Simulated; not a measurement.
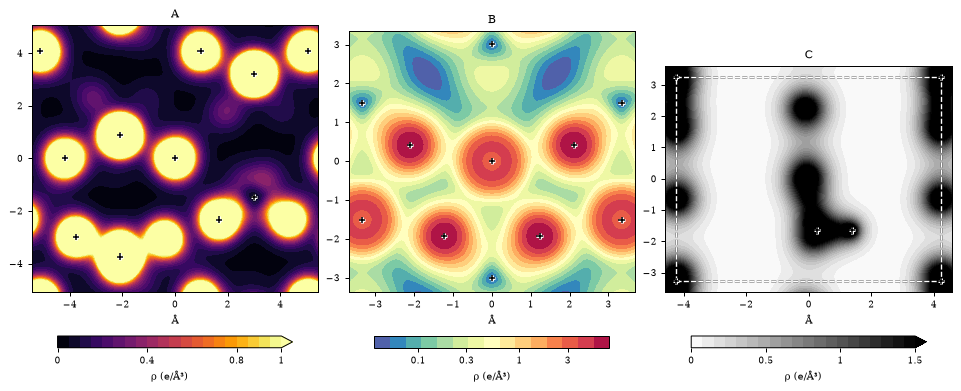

The valence charge density (pseudo) of 3 systems, each on a plane through atoms (crosses mark nuclei in the plane).

Theory: DFT PBE, scalar-relativistic, plane waves, PAW.

System 1: ZrSiO4, the (010) plane of the conventional cell. Space group I4₁/amd; a structure from a database of computed crystals, not necessarily the ambient phase.

```
CELL_PARAMETERS angstrom
6.67752 0.00000 0.00000
0.00000 6.67752 0.00000
0.00000 0.00000 6.02347
ATOMIC_POSITIONS crystal
Zr 0.00000 0.00000 0.00000
Zr 0.50000 0.50000 0.50000
Zr 0.00000 0.50000 0.25000
Zr 0.50000 0.00000 0.75000
Si 0.00000 0.00000 0.50000
Si 0.50000 0.50000 0.00000
Si 0.50000 0.00000 0.25000
Si 0.00000 0.50000 0.75000
O 0.00000 0.81624 0.31967
O 0.50000 0.31624 0.81967
O 0.68376 0.00000 0.06967
O 0.18376 0.50000 0.56967
O 0.31624 0.00000 0.06967
O 0.81624 0.50000 0.56967
O 0.00000 0.18376 0.31967
O 0.50000 0.68376 0.81967
O 0.31624 0.50000 0.18033
O 0.81624 0.00000 0.68033
O 0.50000 0.18376 0.43033
O 0.00000 0.68376 0.93033
O 0.00000 0.31624 0.93033
O 0.50000 0.81624 0.43033
O 0.18376 0.00000 0.68033
O 0.68376 0.50000 0.18033
```

System 2: Zr6Si5IrO24 (cell with a defect), the (110) plane of the calculation cell. Spin-polarised.

```
Zr Ir Si O
1.0
     6.67752    0.00000    0.00000
     0.00000   -6.67752    0.00000
    -3.33876    3.33876   -9.03521
Zr Ir Si O
6 1 5 24
Direct
  0.99840 0.99642 0.98786
  0.33507 0.33679 0.67976
  0.66845 0.66557 0.33382
  0.25289 0.74577 0.50654
  0.59146 0.08039 0.16105
  0.91469 0.41793 0.83395
  0.18354 0.15660 0.33462
  0.50175 0.50191 0.00342
  0.83111 0.83165 0.66417
  0.74948 0.25029 0.50175
  0.08325 0.58331 0.16565
  0.42136 0.91377 0.83376
  0.88952 0.07571 0.78308
  0.21696 0.42175 0.48421
  0.56284 0.74469 0.12263
  0.98969 0.31091 0.62727
  0.32641 0.64288 0.28919
  0.66249 0.97176 0.95091
  0.62064 0.30909 0.61895
  0.96167 0.64191 0.28774
  0.29354 0.97008 0.94764
  0.22460 0.05044 0.48655
  0.56106 0.37709 0.12160
  0.89063 0.70708 0.78336
  0.58846 0.77084 0.54459
  0.91565 0.10886 0.18423
  0.25758 0.44349 0.88464
  0.69180 0.00702 0.37853
  0.02393 0.34196 0.04161
  0.36404 0.67255 0.71715
  0.69218 0.37152 0.37941
  0.02373 0.70901 0.04652
  0.36499 0.04068 0.71918
  0.28628 0.10005 0.18085
  0.62600 0.44201 0.88405
  0.95618 0.77268 0.54623
```

System 3: HC28 (cell with a defect), the (11̄0) plane of the calculation cell. Computed without spin polarisation.

Match each panel to its system.

Answer. Panel A is system 2, Zr6Si5IrO24: the plane holds Zr, Ir, Si and O. Si–O (1.61 Å): ρ is about 1.3 e/Å³ halfway. Panel B is system 1, ZrSiO4: the plane holds Zr, Si and O. Si–O (1.64 Å): ρ at the midpoint is about 1.2 e/Å³. Panel C is system 3, HC28: the plane holds C and H. C–H (1.13 Å): the density is about 1.8 e/Å³ at the midpoint.

Wall time of the runs: PBE cell relaxation (12 atoms), 66 s; PBE relaxation (2 runs, 29 to 36 atoms), 5.1 to 14 min each. They ran on 4 threads of various AMD EPYC, Arm Neoverse and Intel Xeon processors. Launch command: `dft run input.yaml --threads 4 --pin off --max-ram 10240MiB --backend cpu --events-out ev --progress --plain --runs-dir out`. Each time covers all that its run computed. The hosts were shared, so the times are rough. The program was a development build.
